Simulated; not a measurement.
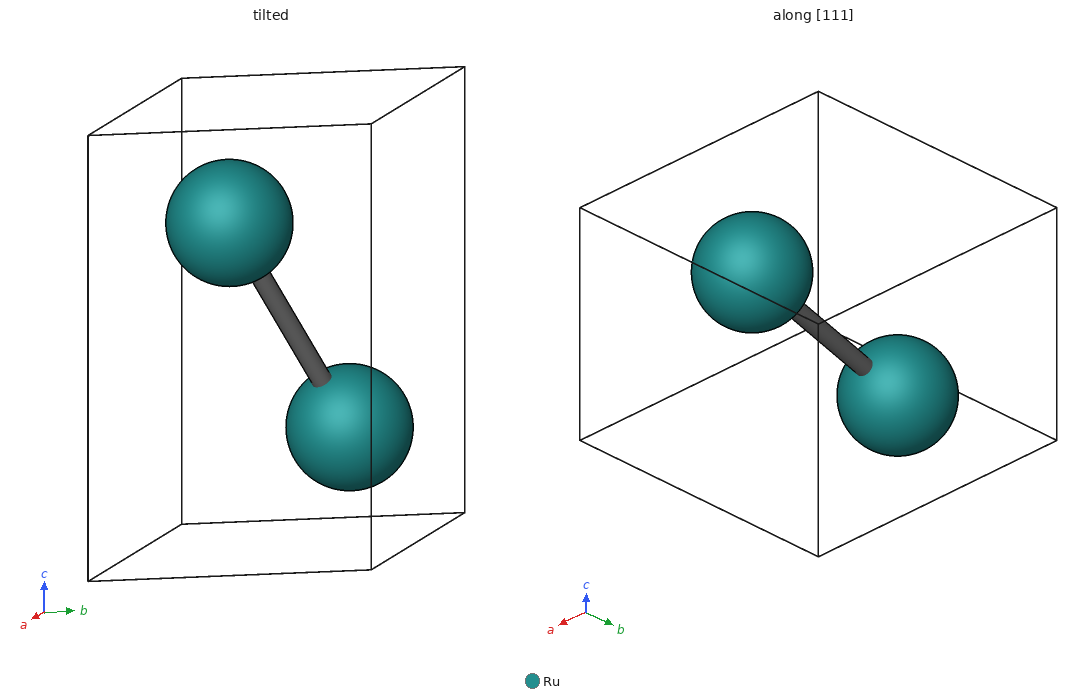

This ball-and-stick model is shown slightly off an axis and along [111]. The frame is the unit cell; atoms at its boundary are shown with their periodic copies.

The element is ruthenium. Strictly the space group is P-1 (No. 2, within 0.01 Å). It is a distorted form of a primitive hexagonal structure, space group P6_3/mmc (No. 194) within 0.45 Å: hexagonal close-packed (Mg type). The cell holds two atoms. Each Ru is bonded to twelve Ru in a distorted anticuboctahedral arrangement. The bonds build a three-dimensional framework.

Origin of the cell: a structure as deposited in the Crystallography Open Database. The cell was then strained or its atoms displaced on purpose. An electronic-structure calculation with the program was run on it.

At this level of theory the run's own cell isn't at rest (force components up to 1.1 eV/Å), so its distances can differ from those at equilibrium, the more so the softer the solid.

The PBEsol single point behind this (2 atoms in its input) took 6 s of wall time on 2 threads of Arm Neoverse V2, with a peak memory of 0.5 GiB. The host was shared with other jobs. The program was a development build.
